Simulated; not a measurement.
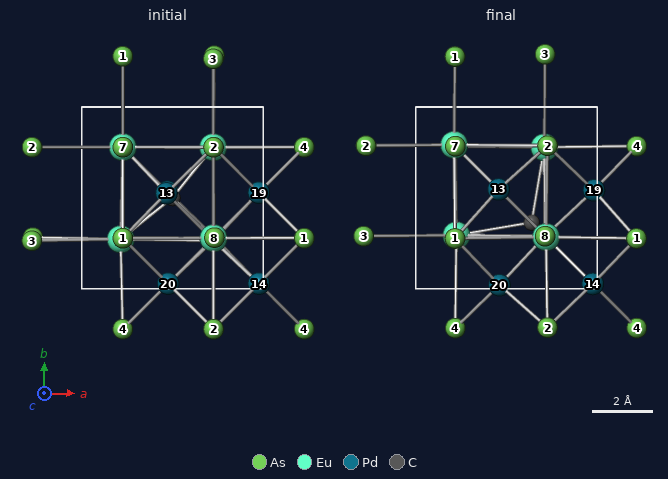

The structure of a defect cell of composition Eu$_{4}$As$_{8}$Pd$_{8}$C before (left) and after (right) a relaxation, at one scale.

A ball-and-stick model of the cell of the calculation (origin shifted), seen along the c axis.

Atoms near the defect were shaken at random by about 0.05 Å in each direction, so part of the fall in energy undoes that.

Computed with DFT PBE, scalar-relativistic, plane waves, PAW. (plane-wave cutoff 420 eV; k-point mesh 4 × 4 × 2; occupations gaussian; smearing width 0.05 eV; mesh shifted by (0.5, 0.5, 0.5); collinear spin; atoms relaxed in a fixed cell; force threshold 0.03 eV/Å; at most 40 steps)

Q: Summarise the run.

A: Over 10 geometry steps the energy falls by 1.621 eV per cell of the calculation. The largest force component goes from 1.8 to 0.012 eV/Å. The C atom moves most: 1.20 Å along [1 −1 0]. By element the largest moves are C 1.20 Å, As 0.57 Å, Pd 0.25 Å, Eu 0.15 Å. The cell stays as it was. Among the contacts that change: As–C 2.689 → 3.864 Å, As–As 2.447 → 3.430 Å, C–Pd 2.564 → 3.235 Å, As–Eu 4.028 → 3.485 Å. Bond angles that change, for instance: As–C–As 63.4° → 138.7°, Eu–C–Eu 167.2° → 109.2°, As–Pd–As 114.5° → 126.9°. Cost: 30 min on 8 threads of Arm Neoverse V1, with other jobs on the host, peak memory 4.3 GiB.

Limits of the set-up: the periodic images lie only 6.1 Å apart, so the values are limited by the cell's size; 4f states are treated without a Hubbard U.
